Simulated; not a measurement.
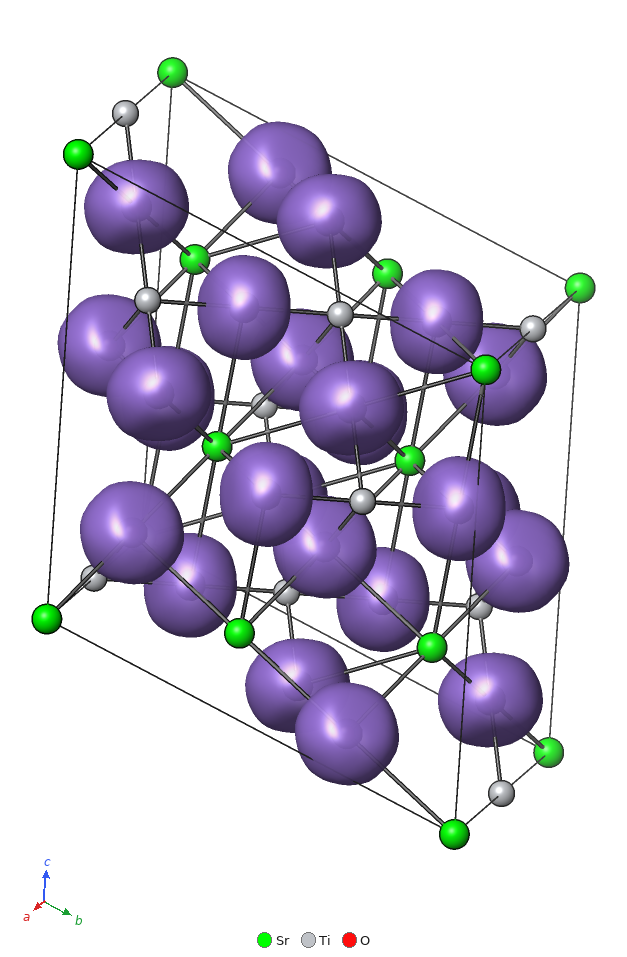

Figure. SrTiO3. Isosurface of the electron localisation function at 0.6 (purple), seen slightly off an axis. Only the valence region is drawn (cores and ρ < 0.01 e/Å³ removed). Sticks mark near contacts.

Space group Pm-3m; a structure from a database of computed crystals, not necessarily the ambient phase; computed without spin polarisation.

The calculation used DFT PBE, scalar-relativistic, plane waves, PAW.

In a PAW calculation such maps are meaningful between the atoms, not at the nuclei.

```xyz
35
Lattice="3.9364 -3.9364 3.9364 -7.8729 0.0000 3.9364 0.0000 -3.9364 -7.8729" Properties=species:S:1:pos:R:3 pbc="T T T"
Sr    0.0000   -3.9364    0.0000
Sr    0.0000   -3.9364    3.9364
Sr   -3.9364   -3.9364   -3.9364
Sr   -3.9364   -3.9364    3.9365
Sr    0.0000    0.0000    0.0000
Sr    0.0000   -3.9364   -3.9365
Sr   -3.9365   -3.9364    0.0000
Ti   -1.9682   -1.9682   -1.9682
Ti   -1.9682   -1.9682    1.9682
Ti   -1.9682   -5.9047   -1.9682
Ti   -5.9046   -1.9682    1.9683
Ti    1.9682   -1.9682    1.9682
Ti    1.9682   -5.9047   -1.9683
Ti   -1.9683   -5.9047    1.9682
O    -1.9682   -3.9364   -1.9683
O    -1.9682   -3.9364    1.9683
O    -1.9683   -3.9364    5.9047
O     1.9682   -3.9364   -1.9682
O     1.9682   -3.9364    1.9682
O    -1.9682   -3.9364   -5.9047
O    -5.9046   -3.9364   -1.9682
O    -1.9682   -1.9682    0.0000
O    -1.9682   -1.9682    3.9364
O    -1.9683   -5.9047    0.0000
O    -5.9047   -1.9682    3.9364
O     1.9682   -5.9047   -3.9364
O     1.9682   -5.9047    0.0000
O    -5.9046   -1.9682    0.0000
O     0.0000   -1.9682   -1.9682
O     0.0000   -1.9682    1.9682
O     0.0000   -5.9047   -1.9682
O    -3.9365   -1.9682    1.9682
O    -3.9364   -5.9047   -1.9682
O    -3.9364   -5.9047    1.9682
O    -3.9364   -1.9682   -1.9682
```

Question: What do the ELF domains correspond to?

Answer: The surface consists of 21 regions wrapped around O (the valence shell of each), counted in one cell of 35 atoms. Regions shared between cells count once. Profiles from the grid: Ti–O (1.97 Å): the ELF peaks at about 0.80 in the valence shell of O, 0.6 Å from its nucleus, and is about 0.20 at the midpoint (no shared electron pair shows on this line). Sr–O (2.78 Å): the ELF is about 0.05 at the midpoint; a closed-shell, largely ionic contact.

Question: Does the calculation make it a metal, or give it a gap?

Answer: It is gapped, with a Kohn–Sham gap of 1.9 eV on the k-point mesh (the band edges may lie off the mesh, which would make the gap smaller).

The PBE single point behind this (35 atoms in its input) needed 8.1 s of wall time on 8 threads of Arm Neoverse V1, with a peak memory of 2.1 GiB. Launch command: `dft run input.yaml --threads 8 --pin off --max-ram 16384MiB --backend cpu --events-out ev --progress --plain --runs-dir out`. The host was shared with other jobs. The program was a development build.
